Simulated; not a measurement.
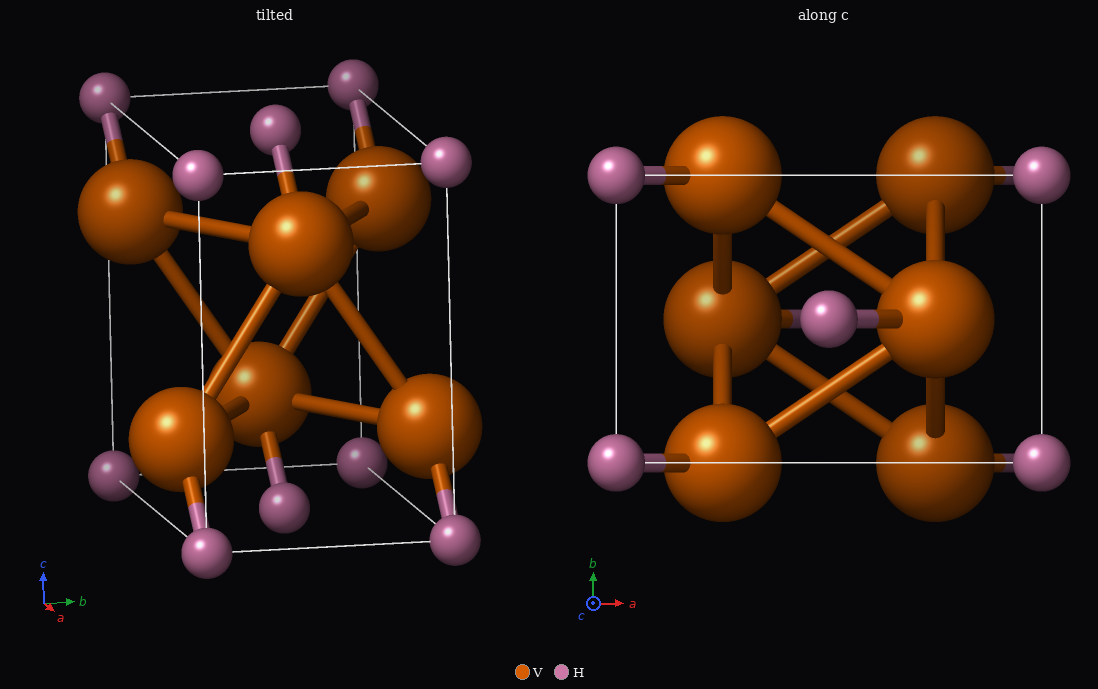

A ball-and-stick rendering, viewed slightly off an axis and along the c axis. The frame is the conventional unit cell; atoms at its boundary are shown with their periodic copies. Cell: a = 4.460 Å, b = 3.000 Å, c = 4.460 Å, α = 90.00°, β = 95.50°, γ = 90.00°.

Explain the picture.

- The compound is V$_{2}$H.
- The atoms follow space group C2/m (No. 12); the Bravais lattice is base-centred monoclinic.
- The cell comprises 2 formula units: 4 V, 2 H.

The structure comes from a structure based on an entry of the Crystallography Open Database. Earlier steps of the study may have refined or changed the cell and positions. It went into a calculation with the program.

At this level of theory the cell isn't at rest (force components up to 1.5 eV/Å), so its distances can differ from those at equilibrium, the more so the softer the solid.

Run time: the PBE single point behind this (3 atoms in its input) took 6.1 s (wall time) on 2 threads of Arm Neoverse V1, with a peak memory of 0.35 GiB. The host was shared, so the time is rough. The program was a development build.
